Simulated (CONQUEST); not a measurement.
**Run report: LaSe, single-point calculation at one volume of an equation of state**

The run: single-point calculation at one volume of an equation of state of LaSe (Fm-3m, 4 atoms in the cell). Method and program: Kohn-Sham DFT of a periodic cell, PBE, PseudoDojo NC PBE, no spin polarisation (CONQUEST 1.3).

The structure derives from an entry of the Crystallography Open Database. It belongs to a series of runs on one base structure; here: volume scaled by 0.94.

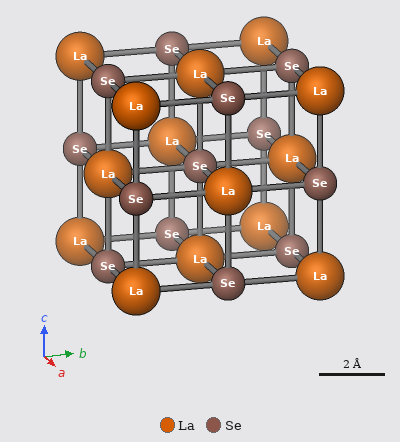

Figure 1. The structure as given in the input (ball-and-stick view of the cell 2 times as large as that of the calculation, set on its symmetry axes, seen slightly off an axis).

The input:
```
IO.Title LaSe
IO.Coordinates coords.dat
IO.FractionalAtomicCoords T
IO.Iprint 2
IO.Iprint_init 1
General.NumberOfSpecies 2
General.PseudopotentialType hamann
AtomMove.TypeOfRun static
AtomMove.FullStress T
Grid.PointsAlongX 40
Grid.PointsAlongY 40
Grid.PointsAlongZ 60
DM.SolutionMethod diagon
Diag.MPMesh T
Diag.GammaCentred T
Diag.MPMeshX 6
Diag.MPMeshY 6
Diag.MPMeshZ 5
Diag.kT 0.00183747
minE.SCTolerance 1e-6
SC.MaxIters 100
IO.AtomChargeOutput T
%block ChemicalSpeciesLabel
1 138.910 La
2 78.960 Se
%endblock
```

Command:
```bash
OMP_NUM_THREADS=1 Conquest
```

What the program printed:
```
Simulation cell dimensions:     7.9323 a0 x     7.9323 a0 x    11.2180 a0

      Atomic coordinates (a0)
         Atom         X         Y         Z  Species
            1    0.0000    0.0000    0.0000        1
            2    3.9661    3.9661    5.6090        1
            3    0.0000    0.0000    5.6090        2
            4    3.9661    3.9661    0.0000        2

         Monkhorst-Pack mesh:   6 x   6 x   5 gamma-centred
        This calculation includes non-local pseudopotentials,
         with a maximum core radius of      9.40181504

    Job title: LaSe
    Job to be run: static calculation

    Ground state search:
      Support functions represented with PAO basis
      1:1 PAO to SF mapping
      Non-spin-polarised electrons
      Solving for the K matrix using diagonalisation
      Using Fermi-Dirac smearing

    Integration grid size:     40 x   40 x   60

    Integration grid spacing:  0.198 a0 x 0.198 a0 x 0.187 a0

    Number of species:  2
    --------------------------------------------------------
    |   #  mass (au)  Charge (e)  SF Rad (a0)  NSF  Label  |
    --------------------------------------------------------
    |   1    138.910      11.000        9.717   10  La     |
    |   2     78.960      16.000        6.742    9  Se     |
    --------------------------------------------------------
          SCF tolerance:                 0.00000100
          SCF iterations:               100

    The functional used will be GGA PBE96

           radial cut-off to be used is taken to be max PAO cut-off radius for this species:    9.401815

           greatest ang. mom. for making density from PAOs:  2

           radial cut-off to be used is taken to be max PAO cut-off radius for this species:    6.366323

           greatest ang. mom. for making density from PAOs:  2
    Minimum blocs/proc is     1500. Maximum blocs/proc is     1500
    set_atom_dens: In set_atomic_density, electrons :      54.000000000000
 matrix_size & matrix_size_padH =           38          38

    Screened ion int: energy:    -231.826768754531 Ha

    new_SC_potl: Starting.  Tolerance:  0.10000E-05

    PulayMixSC: Starting Pulay mixing, A_up =  0.500 A_dn =  0.500
    PulayMixSC: Spin non-polarised calculation.
          Harris-Foulkes Energy            :      -312.820736886613645 Ha
          GroundState Energy (E-(1/2)TS)   :      -312.820963810269916 Ha
          Free Energy (E-TS)               :      -312.821190733926187 Ha
          DFT Total Energy                 :      -312.812697001775234 Ha
          Total number of electrons        :        54.000000000002686
    PulayMixSC: Pulay iteration     1 residual:              0.91023E-03
          Harris-Foulkes Energy            :      -312.816416388697007 Ha
          GroundState Energy (E-(1/2)TS)   :      -312.816645015032918 Ha
          Free Energy (E-TS)               :      -312.816873641368886 Ha
          DFT Total Energy                 :      -312.816174145734522 Ha
          Total number of electrons        :        54.000030473136263
    PulayMixSC: Pulay iteration     2 residual:              0.33595E-03
          Harris-Foulkes Energy            :      -312.816212371569293 Ha
          GroundState Energy (E-(1/2)TS)   :      -312.816440008313862 Ha
          Free Energy (E-TS)               :      -312.816667645058374 Ha
          DFT Total Energy                 :      -312.816193739175787 Ha
          Total number of electrons        :        54.000050997624243
    PulayMixSC: Pulay iteration     3 residual:              0.11771E-03
          Harris-Foulkes Energy            :      -312.816196566693748 Ha
          GroundState Energy (E-(1/2)TS)   :      -312.816424064472528 Ha
          Free Energy (E-TS)               :      -312.816651562251309 Ha
          DFT Total Energy                 :      -312.816196446746630 Ha
          Total number of electrons        :        54.000061193812996
    PulayMixSC: Pulay iteration     4 residual:              0.33346E-05
          Harris-Foulkes Energy            :      -312.816196065276131 Ha
          GroundState Energy (E-(1/2)TS)   :      -312.816423567055210 Ha
          Free Energy (E-TS)               :      -312.816651068834290 Ha
          DFT Total Energy                 :      -312.816196063044117 Ha
          Total number of electrons        :        54.000063962181805
    PulayMixSC: Pulay iteration     5 residual:              0.33104E-06
    PulayMixSC: Reached SCF tolerance of  0.33104E-06 after      5 iterations
      | Number of electrons      =        54.000064
      |* band energy as 2Tr[K.H] =       -61.411651156958435 Ha
      |  screened ion-ion energy =      -231.826768754531003 Ha
      |  Ha correction           =        -0.979318894060921 Ha
      |  XC correction           =       -18.598448417405358 Ha
      | GS Energy as E-(1/2)TS   =      -312.816423567055210 Ha
      | Free Energy as E-TS      =      -312.816651068834290 Ha
      |* Harris-Foulkes energy   =      -312.816196065276131 Ha
      |* DFT total energy        =      -312.816196063044117 Ha
      |  estimated accuracy      =        -0.000000002232014 Ha

    force: Forces on atoms (Ha/a0)
    force:  Atom   X              Y              Z
    force:     1   0.0000000000   0.0000000000   0.0000000000
    force:     2  -0.0000000000   0.0000000000  -0.0000000000
    force:     3   0.0000000000   0.0000000000   0.0000000000
    force:     4  -0.0000000000  -0.0000000000   0.0000000000

    force: Maximum force :        0.00000000(Ha/a0) on atom         4 in z direction
    force: Force Residual:        0.00000000 Ha/a0
    force: Total stress:        -13.14788907     0.00000000     0.00000000 GPa
                             0.00000000   -13.14788907     0.00000000
                             0.00000000     0.00000000   -12.47140256
    force: Average pressure:     12.92239357 GPa

    force: Finished force
    get_E_and_F: Change in energy during last step of electronic optimisation:  0.50142E-06

    BIBLIOGRAPHY: Please consider citing the following references in the conquest.bib file

    CONQUEST:         Bowler2002pt, Miyazaki2004, Nakata2020
    Basis:            Bowler2019
    DM:               Bowler:2006xr
    Pseudopotentials: Hamann2013, Bowler2019
    XC functional:    Perdew1996
```

File coords.dat:
```
    7.9322996412     0.0000000000     0.0000000000
    0.0000000000     7.9322996412     0.0000000000
    0.0000000000     0.0000000000    11.2179657334
4
  0.0000000000   0.0000000000   0.0000000000 1 T T T
  0.5000000000   0.5000000000   0.5000000000 1 T T T
  0.0000000000   0.0000000000   0.5000000000 2 T T T
  0.5000000000   0.5000000000   0.0000000000 2 T T T
```

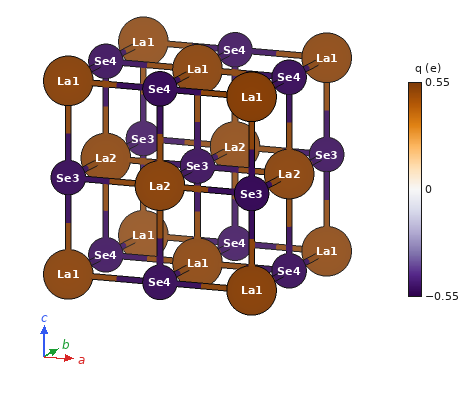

Figure 2. Mulliken charges, as the colour of each atom (ball-and-stick view of the cell 2 times as large as that of the calculation, set on its symmetry axes, seen slightly off an axis; atoms are numbered from 1 in the order of the input). By element: La +0.53 and Se −0.53 e.

Results in brief:

```csv
quantity,value
outcome,converged
space group (tolerance 0.01 Å),Fm-3m (225)
electrons treated,54
free energy,−8512.1747 eV
Fermi energy,−4.368 eV
gap on the k-point mesh,none (metallic)
pressure,12.92 GPa
largest force (length of the vector),under 0.001 eV/Å
hardware,"1 thread of AMD EPYC (Zen 5), 32 GiB of memory available, shared host"
wall time,16 s
peak memory,0.54 GiB
```

Points of doubt noted for this run: small atomic basis. The cell is under a pressure of 12.9 GPa at this level, so it is not at its equilibrium volume.
